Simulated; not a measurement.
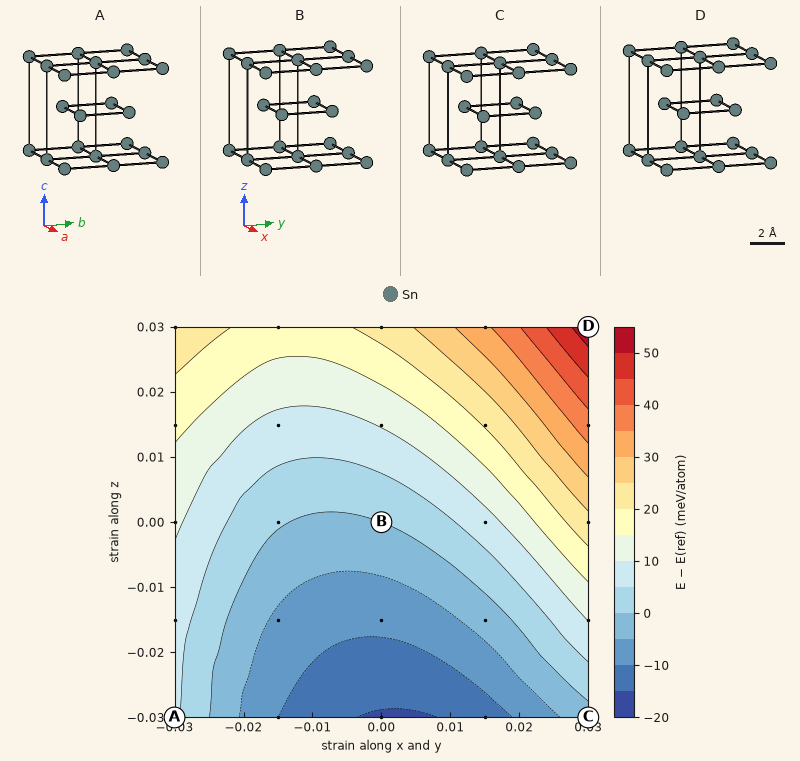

Solid Sn (I4/mmm): the cell is strained equally along x and y and separately along z, with the atoms kept at their fractional coordinates. x, y and z are the Cartesian axes of the input. The map is interpolated between the computed points (dots). The lettered frames are marked on it. Style: ball-and-stick. Shown: the conventional cell (2 times the calculation's cell), repeated 2 × 2 × 1 with one cell outlined, slightly off an axis. Lengths and directions refer to the drawn axes.

Theory: DFT PBE, scalar-relativistic, plane waves, PAW. (plane-wave cutoff 420 eV; k-point mesh 20 × 20 × 20; occupations gaussian; smearing width 0.15 eV; no spin polarisation). Energies (free energies at the smearing named) are counted from the cell as listed in its source, which wasn't relaxed.

Q: Describe the energy landscape.

A: In pairs of (strain along x and y; strain along z): the lowest computed point lies at (0.000, −0.030) (−15.6 meV/atom), the highest at (0.030, 0.030) (53.2 meV/atom). It lies on the edge of the grid, so the true minimum may be outside the range scanned. The pressure runs from −4.3 GPa at (0.030, 0.030) to 2.7 GPa at (−0.030, −0.030). The frames lie at A (−0.030, −0.030): 5.8 meV/atom, B (0.000, 0.000): 0.0 meV/atom, C (0.030, −0.030): −2.1 meV/atom, D (0.030, 0.030): 53.2 meV/atom.

Timing: 25 of the runs behind this (PBE single point) needed 12 to 23 s of wall time each (median 17 s), on one thread of Intel Xeon Platinum 8259CL (Skylake/Cascade Lake). Launch command: `dft run input.yaml --threads 1 --pin off --max-ram 2560MiB --backend cpu --events-out ev --progress --plain --runs-dir out`. The hosts were shared, and the program was a development build.
